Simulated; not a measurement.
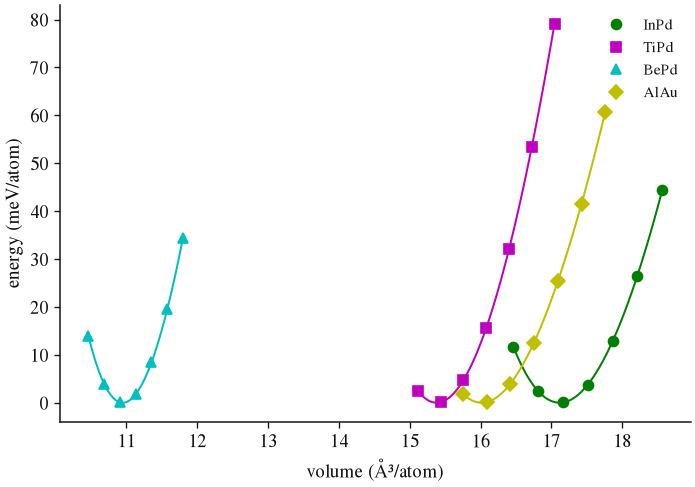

The picture above shows the energy against volume, with one curve for each compound, for AlAu, BePd, InPd and TiPd (all in space group Pm-3m (No. 221)).

Computed with an electronic-structure code: plane-wave DFT, no spin polarisation; energies at scaled volumes of the given cell, shape and fractions fixed, counted from the fit's minimum, third-order Birch-Murnaghan fit. Level: PBEsol.

occupations Fermi–Dirac; smearing width 0.05 eV; potentials built-in PAW; wave cutoff 420 eV; density cutoff 1680 eV.

Settings that differ: InPd: k mesh 8×8×8; TiPd: k mesh 8×8×8; BePd: k mesh 9×9×9; AlAu: k mesh 8×8×8.

Order the curves by fitted equilibrium volume, smallest first.

Answer. BePd 10.947, TiPd 15.379, AlAu 16.014, InPd 17.116 Å³/atom.

Order the curves by fitted bulk modulus, smallest first.

Answer. AlAu 131.6, InPd 138.2, TiPd 170.5, BePd 192.0 GPa.

Note: spin-orbit coupling left out, heavy elements (AlAu).

The computed values:

InPd:
```json
{"volume (Å³/atom)": "16.46", "energy (meV/atom)": "11.71"}
{"volume (Å³/atom)": "16.81", "energy (meV/atom)": "2.41"}
{"volume (Å³/atom)": "17.16", "energy (meV/atom)": "0.06"}
{"volume (Å³/atom)": "17.51", "energy (meV/atom)": "3.79"}
{"volume (Å³/atom)": "17.86", "energy (meV/atom)": "12.83"}
{"volume (Å³/atom)": "18.21", "energy (meV/atom)": "26.56"}
{"volume (Å³/atom)": "18.56", "energy (meV/atom)": "44.36"}
```

TiPd:
```json
{"volume (Å³/atom)": "15.11", "energy (meV/atom)": "2.52"}
{"volume (Å³/atom)": "15.44", "energy (meV/atom)": "0.11"}
{"volume (Å³/atom)": "15.76", "energy (meV/atom)": "4.72"}
{"volume (Å³/atom)": "16.08", "energy (meV/atom)": "15.58"}
{"volume (Å³/atom)": "16.40", "energy (meV/atom)": "32.00"}
{"volume (Å³/atom)": "16.72", "energy (meV/atom)": "53.36"}
{"volume (Å³/atom)": "17.04", "energy (meV/atom)": "79.12"}
```

BePd:
```json
{"volume (Å³/atom)": "10.46", "energy (meV/atom)": "14.00"}
{"volume (Å³/atom)": "10.68", "energy (meV/atom)": "3.94"}
{"volume (Å³/atom)": "10.91", "energy (meV/atom)": "0.09"}
{"volume (Å³/atom)": "11.13", "energy (meV/atom)": "1.77"}
{"volume (Å³/atom)": "11.35", "energy (meV/atom)": "8.41"}
{"volume (Å³/atom)": "11.57", "energy (meV/atom)": "19.47"}
{"volume (Å³/atom)": "11.80", "energy (meV/atom)": "34.48"}
```

AlAu:
```json
{"volume (Å³/atom)": "15.75", "energy (meV/atom)": "1.86"}
{"volume (Å³/atom)": "16.08", "energy (meV/atom)": "0.16"}
{"volume (Å³/atom)": "16.42", "energy (meV/atom)": "3.95"}
{"volume (Å³/atom)": "16.75", "energy (meV/atom)": "12.56"}
{"volume (Å³/atom)": "17.09", "energy (meV/atom)": "25.33"}
{"volume (Å³/atom)": "17.42", "energy (meV/atom)": "41.56"}
{"volume (Å³/atom)": "17.76", "energy (meV/atom)": "60.70"}
```

Timing: 4 timed runs behind this (PBEsol equation of state; inputs of 2 atoms) took 3.3 to 16 s of wall time each, on 1 to 2 threads of various AMD EPYC, Arm Neoverse and Intel Xeon processors. The hosts were shared, so the times are rough. The program was a development build.
